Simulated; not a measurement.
# SrTiO₃: geometry relaxation (part 2 of 2)

SrTiO₃ (Pm-3m, 5 atoms in the cell); DFT PBEsol, scalar-relativistic, plane waves, PAW, no spin polarisation; cutoff 420 eV, 6×6×6 k-mesh, Gaussian smearing of 0.1 eV. The structure derives from an entry of the Crystallography Open Database.

Geometry of the input (Å; fractional positions):
```
3.9053  0.0000  0.0000
0.0000  3.9053  0.0000
0.0000  0.0000  3.9053
Sr 0.5000  0.5000  0.5000
Ti 0.0000  0.0000  0.0000
O  0.5000  0.0000  0.0000
O  0.0000  0.5000  0.0000
O  0.0000  0.0000  0.5000
```

### The program's output, continued
```
SCF iter   1: F=—  HF=-7657.236918 eV  |F-HF|=—  |Δ(HF+E_count)|=         —  Δρ=1.78e-5  dr2=9.81e-8  ethr=3.95e-7  ⟨swp⟩=3.6  Hψ=3915  notcnv=0
eigensolver tolerance schedule: the retry pair's looser diagonalisation over-reported the residual by 1610.55 of it (diagonalisation noise at 0.26 of the residual, at the tolerance the schedule requests for it); recorded, not acted on — ethr = c·dr2/N_el stays at c = 1.0e-1
preconditioner: auto → Resta (q_TF=auto, 2.563 Å⁻¹)  ε∞=5.6  [insulator: Δε(μ)=1.872 eV  Ē_g=12.419 eV  σ=0.100 eV  W_gap=1.00  n_scr=18 (ndim 8)  ℏωp=26.7 eV  f_vac=0.000  D(μ)=0.00/eV (n_scr^D=0)  ε∞_Penn≈5.6]
SCF iter   2: F=—  HF=-7657.237156 eV  |F-HF|=—  |Δ(HF+E_count)|=   2.38e-4  Δρ=8.70e-6  dr2=2.61e-8  ethr=2.45e-10  ⟨swp⟩=3.4  Hψ=1206  notcnv=0
SCF iter   3: F=—  HF=-7657.237156 eV  |F-HF|=—  |Δ(HF+E_count)|=   1.81e-9  Δρ=5.45e-6  dr2=8.62e-9  ethr=6.52e-11  ⟨swp⟩=1.0  Hψ=500  notcnv=0
iter 4 did not close the SCF: its close was put off for the readings that it lacked (scf_convergence_deferred on its scf_iter line)
SCF iter   4: F=-7657.237156 eV  HF=-7657.237156 eV  |F-HF|=3.46e-11  |Δ(HF+E_count)|=  2.24e-10  Δρ=7.00e-7  dr2=1.44e-10  ethr=2.16e-11  ⟨swp⟩=2.0  Hψ=613  notcnv=0
iter 5 did not close the SCF: its close was put off for the readings that it lacked (scf_convergence_deferred on its scf_iter line)
SCF iter   5: F=-7657.237156 eV  HF=-7657.237156 eV  |F-HF|=1.82e-12  |Δ(HF+E_count)|=  3.09e-11  Δρ=1.19e-7  dr2=2.79e-12  ethr=1.00e-12  ⟨swp⟩=1.9  Hψ=593  notcnv=0
SCF iter   6: F=-7657.237156 eV  HF=-7657.237156 eV  |F-HF|=9.09e-13  |Δ(HF+E_count)|=  9.09e-13  Δρ=5.32e-8  dr2=9.79e-13  ethr=1.00e-12  ⟨swp⟩=2.5  Hψ=1288  notcnv=0
SCF 5 converged in 6 iterations: F = -7657.237156 eV  dr2 = 9.79e-13
relax step   5: F+E_penalty+E_count = -7657.23715625 eV  Δ(F+E_penalty+E_count) = +1.888e-4 eV  max|allowed force component| = 2.708e-30 eV/Å  Δτ_max = 0.0000 Å  P = +2.302 GPa  Ω = 58.209 Å³  stress off target by 2.25e-3 GPa  SCF on the basis re-selected at this cell (its energy is not comparable with the rows above)  (6 SCF iters)
```

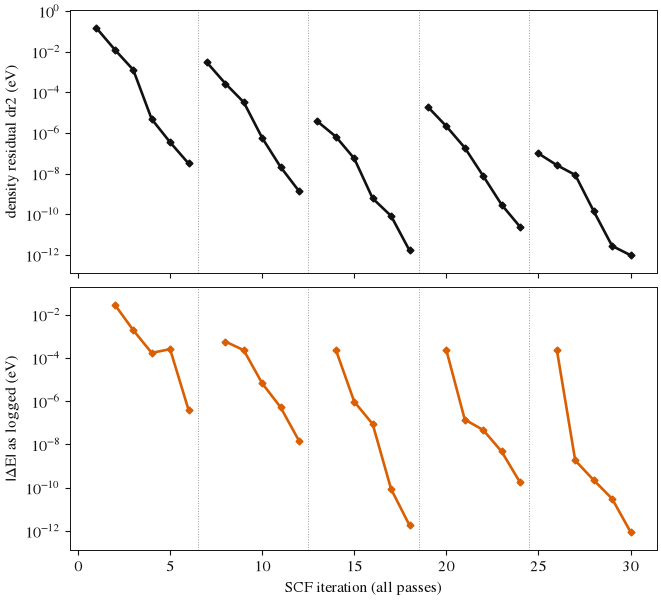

**Figure 1.** Convergence of the self-consistent field: density residual dr2 and size of the energy change against the SCF iteration. The dotted lines part the SCF passes of the relaxation: geometry steps, rejected trials and re-solves on a re-selected basis. The 5 passes take 6 iterations each, 30 in all.

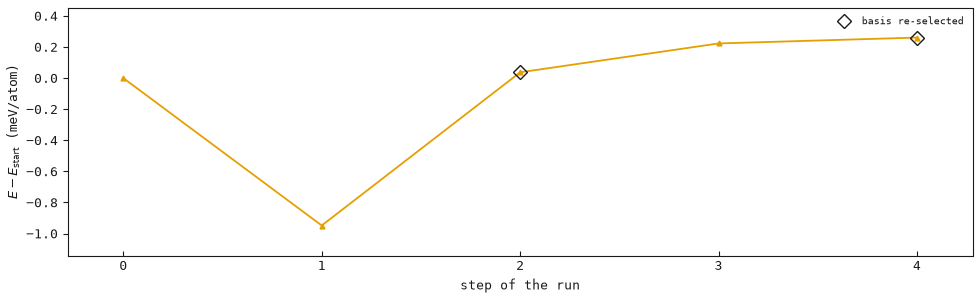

**Figure 2.** Progress of the relaxation, step by step (the first geometry is step 0 here and step 1 in the log).

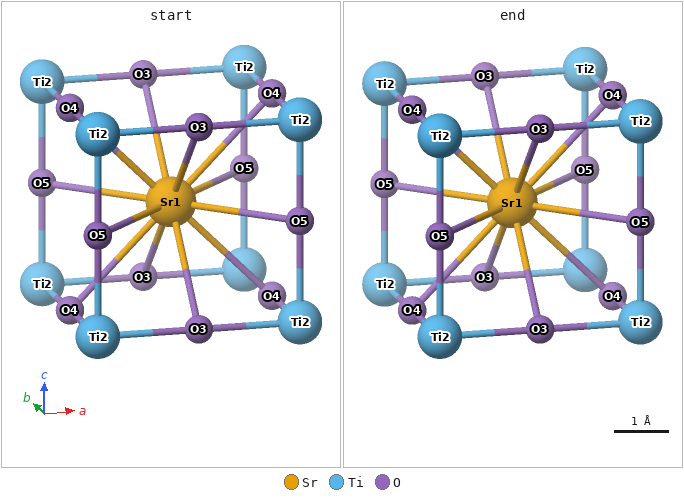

**Figure 3.** Before (left) and after (right) the relaxation, at one scale (ball-and-stick view of the cell of the calculation, seen slightly off an axis). No atom moves by more than 0.005 Å relative to the cell. The volume changes by −2.3 %, with a = b = c 3.905 → 3.876 Å (−0.8 %). Among the contacts that change: Sr1–O3 2.761 → 2.740 Å, Ti2–O3 1.953 → 1.938 Å. The space group stays Pm-3m (No. 221). The energy rises by 0.2 meV per atom in 2 geometry steps. With the target pressure of 2.3 GPa, the enthalpy E + pV changes by −3.7 meV per atom. All forces vanish by symmetry, so only the cell relaxes. Pressure: −1.98 GPa at the start and 2.30 GPa at the end. The energy change given includes the shifts at the re-selections in mid-walk, which come without any move. A last SCF at the same geometry on a re-selected plane-wave basis shifts the energy by +0.0 meV per atom. (Atoms are counted from 1 in the order of the input.)

```
basis re-selected at this cell: Δ(F+E_penalty+E_count) = +1.888e-4 eV, ΔP = -0.006 GPa vs the last step (what re-selecting the basis moved, of the pressure what is left beyond the Pulay correction that the steps carried, after the strain that the cell walked since its last selection, with what the two solves' SCF thresholds leave and, on support functions, any second-order correction that the steps lacked; it is no measure of the basis error at this ecutwfc). This SCF's stress stands 2.25e-3 GPa from its target on what of the cell is left free (relax.cell.stress_tol is 3.00e-1 GPa) and its largest allowed force component is 2.71e-30 eV/Å (relax.f_tol is 5.00e-2 eV/Å): within both
SCF converged after 6 iterations
Free energy (F): -7657.237156 eV
Harris-Foulkes:  -7657.237156 eV  (|F-HF|=9.09e-13)
Internal energy: -7657.237156 eV  (E = F + TS)
E sigma→0 (E₀):  -7657.237156 eV
Fermi energy:    11.112399 eV
--- Per-component energies (eV) ---
  E_band       = -195.153032
  E_kinetic    = 1047.684621
  E_local      = -2351.751875  (includes V_loc(G=0)·N_el)
  E_nonlocal   = 351.608703
  E_hartree    = 820.988248
  E_xc         = -491.443839
  E_vxc        = -569.585216  (∫ρ·V_xc dr)
  E_paw        = -4121.406806  (= ΣΔE_a)
  E_vpaw       = -315.093342  (= ΣTr[D̂ρ^β])
  E_aug_tail   = 0.007583  (compensation charges beyond the density's cutoff)
  E_ewald      = -2913.303386
  E_core_change = 0.379595  (= ΣΔE_core)
  E_smearing   = -0.000000  (= −TS)
  E_closure    = 0.000000  (closes the sum)
  Σ components = -7657.237156   (vs F -7657.237156, Δ=0.00e0)
--- Forces (eV/Å), atoms counted from 1 ---
  atom   1  Sr     0.00000000     0.00000000     0.00000000
  atom   2  Ti     0.00000000    -0.00000000     0.00000000
  atom   3  O      0.00000000    -0.00000000     0.00000000
  atom   4  O      0.00000000    -0.00000000     0.00000000
  atom   5  O      0.00000000     0.00000000    -0.00000000
  max |Σ_I F_I| component: 6.02e-30 eV/Å
--- Stress (GPa, compression-positive) ---
        2.302251       0.000000       0.000000
        0.000000       2.302251      -0.000000
        0.000000      -0.000000       2.302251
  P = ⅓ Tr σ = 2.3023 GPa (23.023 kbar)
--- Band table (eV; the first three rows and the last of 20) ---
  k-point 0: bands = ["-45.8575", "-22.3354", "-22.2546", "-22.2546", "-22.2546", "-7.2566", "-6.2339", "-6.2339", "-4.3679", "-4.3679", "-4.3679", "7.3180", "7.3180", "7.3180", "8.9479", "8.9479", "8.9479", "9.8434", "9.8434", "9.8434", "12.0485", "12.0485", "12.0485", "14.7162", "14.7162"]
  k-point 1: bands = ["-45.8572", "-22.3721", "-22.2537", "-22.2537", "-22.2310", "-7.2758", "-6.2229", "-6.2192", "-4.3545", "-4.3545", "-4.1836", "6.9531", "7.2927", "7.2927", "8.5932", "8.5932", "8.7019", "9.0564", "9.6879", "9.6879", "12.0927", "12.6593", "12.6593", "14.7277", "15.4697"]
  k-point 2: bands = ["-45.8564", "-22.4271", "-22.2519", "-22.2519", "-22.2020", "-7.4085", "-6.2008", "-6.0123", "-4.3274", "-4.3274", "-3.8770", "6.1746", "7.2567", "7.2567", "7.9978", "8.0035", "8.0035", "8.2751", "9.5157", "9.5157", "12.1849", "13.6496", "13.6496", "14.7379", "16.5410"]
  k-point 19: bands = ["-45.8530", "-22.3279", "-22.3279", "-22.3279", "-22.2642", "-5.8184", "-5.8184", "-5.8184", "-4.6727", "-4.6727", "-4.6727", "5.4512", "5.9083", "5.9083", "6.3461", "6.3461", "6.3461", "10.1762", "10.1762", "10.1762", "14.8184", "14.8184", "14.8184", "17.1619", "17.1619"]
--- Relaxed structure (3 steps of the walk, 3 accepted, 2 SCFs on fresh bases) ---
  F+E_penalty+E_count = -7657.23715625 eV   max|allowed force component| = 2.708e-30 eV/Å   (the final SCF, on the basis selected at the relaxed cell)
  cell:  # Å, volume = 58.2085 Å³
    - [3.8755096039253036, 1.765435782354966e-34, 1.2839532962581572e-34]
    - [1.765435782354966e-34, 3.8755096039253036, 0.0]
    - [1.2839532962581572e-34, 0.0, 3.8755096039253036]
  atoms:
    - { symbol: Sr, position: [0.5, 0.5, 0.5] }
    - { symbol: Ti, position: [4.109671061546206e-37, -3.1464669064893344e-37, 5.137088826930133e-37] }
    - { symbol: O, position: [0.5, -9.888895991826941e-37, -1.2842722067325297e-37] }
    - { symbol: O, position: [-1.6438684246189798e-36, 0.5, -1.284272206732533e-37] }
    - { symbol: O, position: [-1.6438684246177557e-36, -9.56782794016368e-37, 0.5] }
```

### Trajectory as extended XYZ (Å, eV, eV/Å), 5 frames, from step=1 to step=5
```
5
Lattice="3.9053 0.0000 0.0000 0.0000 3.9053 0.0000 0.0000 0.0000 3.9053" Properties=species:S:1:pos:R:3:forces:R:3 step=1 energy=-7657.23846 pressure_GPa=-1.98
Sr    1.9526    1.9526    1.9526    0.0000   0.0000   0.0000
Ti    0.0000    0.0000    0.0000    0.0000   0.0000   0.0000
O     1.9526    0.0000    0.0000    0.0000   0.0000   0.0000
O     0.0000    1.9526    0.0000    0.0000   0.0000   0.0000
O     0.0000    0.0000    1.9526    0.0000   0.0000   0.0000
5
Lattice="3.8777 0.0000 0.0000 0.0000 3.8777 0.0000 0.0000 0.0000 3.8777" Properties=species:S:1:pos:R:3:forces:R:3 step=2 energy=-7657.24320 pressure_GPa=2.10
Sr    1.9389    1.9389    1.9389    0.0000   0.0000   0.0000
Ti    0.0000    0.0000    0.0000    0.0000   0.0000   0.0000
O     1.9389    0.0000    0.0000    0.0000   0.0000   0.0000
O     0.0000    1.9389    0.0000    0.0000   0.0000   0.0000
O     0.0000    0.0000    1.9389    0.0000   0.0000   0.0000
5
Lattice="3.8777 0.0000 0.0000 0.0000 3.8777 0.0000 0.0000 0.0000 3.8777" Properties=species:S:1:pos:R:3:forces:R:3 step=3 energy=-7657.23827 pressure_GPa=1.97
Sr    1.9389    1.9389    1.9389    0.0000   0.0000   0.0000
Ti    0.0000    0.0000    0.0000    0.0000   0.0000   0.0000
O     1.9389    0.0000    0.0000    0.0000   0.0000   0.0000
O     0.0000    1.9389    0.0000    0.0000   0.0000   0.0000
O     0.0000    0.0000    1.9389    0.0000   0.0000   0.0000
5
Lattice="3.8755 0.0000 0.0000 0.0000 3.8755 0.0000 0.0000 0.0000 3.8755" Properties=species:S:1:pos:R:3:forces:R:3 step=4 energy=-7657.23734 pressure_GPa=2.31
Sr    1.9378    1.9378    1.9378    0.0000   0.0000   0.0000
Ti    0.0000    0.0000    0.0000    0.0000   0.0000   0.0000
O     1.9378    0.0000    0.0000    0.0000   0.0000   0.0000
O     0.0000    1.9378    0.0000    0.0000   0.0000   0.0000
O     0.0000    0.0000    1.9378    0.0000   0.0000   0.0000
5
Lattice="3.8755 0.0000 0.0000 0.0000 3.8755 0.0000 0.0000 0.0000 3.8755" Properties=species:S:1:pos:R:3:forces:R:3 step=5 energy=-7657.23716 pressure_GPa=2.30
Sr    1.9378    1.9378    1.9378    0.0000   0.0000   0.0000
Ti    0.0000    0.0000    0.0000    0.0000   0.0000   0.0000
O     1.9378    0.0000    0.0000    0.0000   0.0000   0.0000
O     0.0000    1.9378    0.0000    0.0000   0.0000   0.0000
O     0.0000    0.0000    1.9378    0.0000   0.0000   0.0000
```

Cost: the PBEsol cell relaxation behind this (5 atoms in its input) needed 13 s of wall time on 2 threads of AMD EPYC (Zen 3), with a peak memory of 0.38 GiB. Launch command: `dft run input.yaml --threads 2 --pin off --max-ram 5120MiB --backend cpu --events-out ev --progress --plain --runs-dir out`. The host was shared, so the time is rough. The program was a development build.
